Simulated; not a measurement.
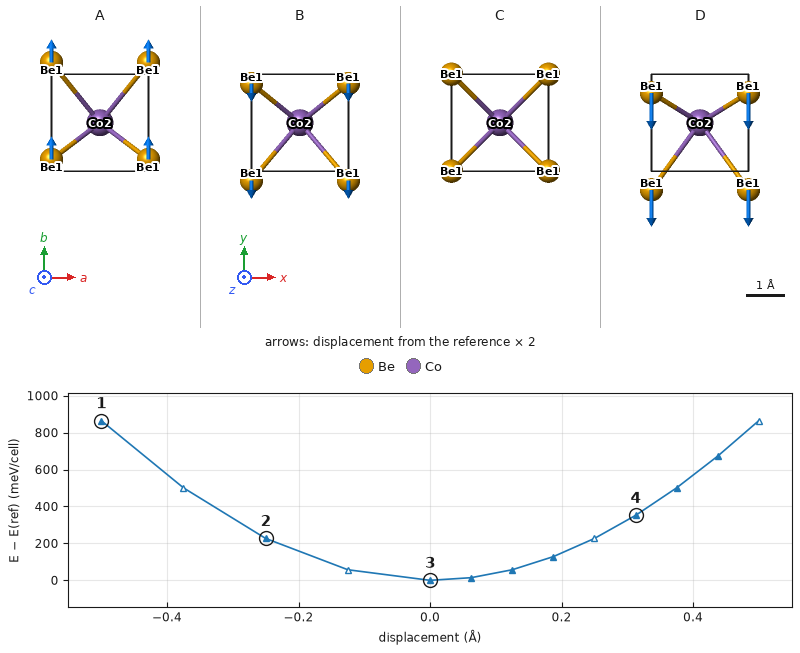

Energy scan for crystalline BeCo (Pm-3m), in which the whole Be sublattice is shifted rigidly, along Cartesian [0 1 0], all else fixed. The frames are shuffled; the numbered points of the plot belong to them. Hollow markers are points alike by symmetry, not computed again. Style: ball-and-stick. Shown: the cell of the calculation, along the c axis. Blue arrows: displacements from the reference.

These are results of an electronic-structure code, DFT PBEsol, scalar-relativistic, plane waves, PAW, not measurements. Settings: plane-wave cutoff 420 eV; k-point mesh 18 × 18 × 18; occupations gaussian; smearing width 0.15 eV; collinear spin. Energies (free energies at the smearing named) are counted from the cell as listed in its source, which wasn't relaxed.

### Match the frames to the points.

Point 1 is frame D (the displacement −0.50 Å, 865 meV/cell); 2 is frame B (the displacement −0.25 Å, 227 meV/cell); 3 is frame C (the displacement 0.00 Å, 0 meV/cell); 4 is frame A (the displacement 0.3125 Å, 352 meV/cell). The lowest computed point lies at the displacement 0.00 Å (0 meV/cell). A fit over the points gives a curvature at zero of about 7.3 eV/Å² per cell. The well is symmetric. At the highest point the shortest interatomic distance is 2.01 Å, against 2.26 Å in the reference. The distortion takes the space group from Pm-3m to P4mm.

Time and hardware: 9 of the runs behind this (PBEsol single point; inputs of 2 atoms) took 13 to 60 s of wall time each (median 55 s), on one thread of Arm Neoverse V1. Launch command: `dft run input.yaml --threads 1 --pin off --max-ram 2560MiB --backend cpu --events-out ev --progress --plain --runs-dir out`. The hosts were shared with other jobs. The program was a development build.
